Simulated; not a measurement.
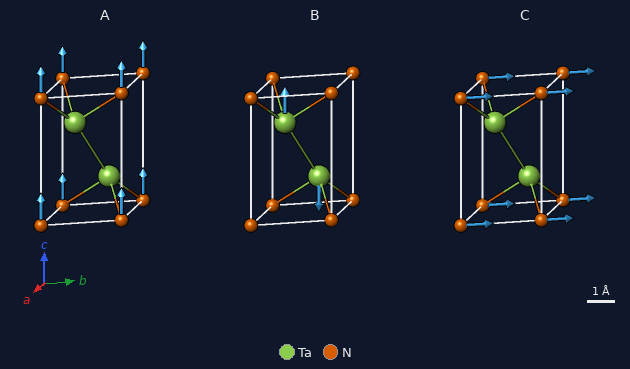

Modes of a crystal of Ta2N, space group P-3m1 (No. 164), at the zone centre (one member of each degenerate set). The blue arrows are the displacements of the atoms (eigenvector over the root of the mass), of arbitrary overall length and sign. A ball-and-stick model of the cell of the calculation, seen slightly off an axis.

Method: DFT PBE, scalar-relativistic, plane waves, PAW.

Q: Which are infrared-active and which Raman-active?

A: A is A₂u, infrared-active by symmetry (548 cm⁻¹). B is A₁g, Raman-active by symmetry (191 cm⁻¹). C is E_u, infrared-active by symmetry (506 cm⁻¹). The crystal has a centre of inversion, so no mode is both. In a metal the free carriers screen the infrared response.

Cost: a run of the PBE phonon calculation behind this needed 32 s on 2 threads of AMD EPYC 9R45 (Zen 5), with a peak memory of 1.1 GiB. The host was shared with other jobs. The program was a development build.
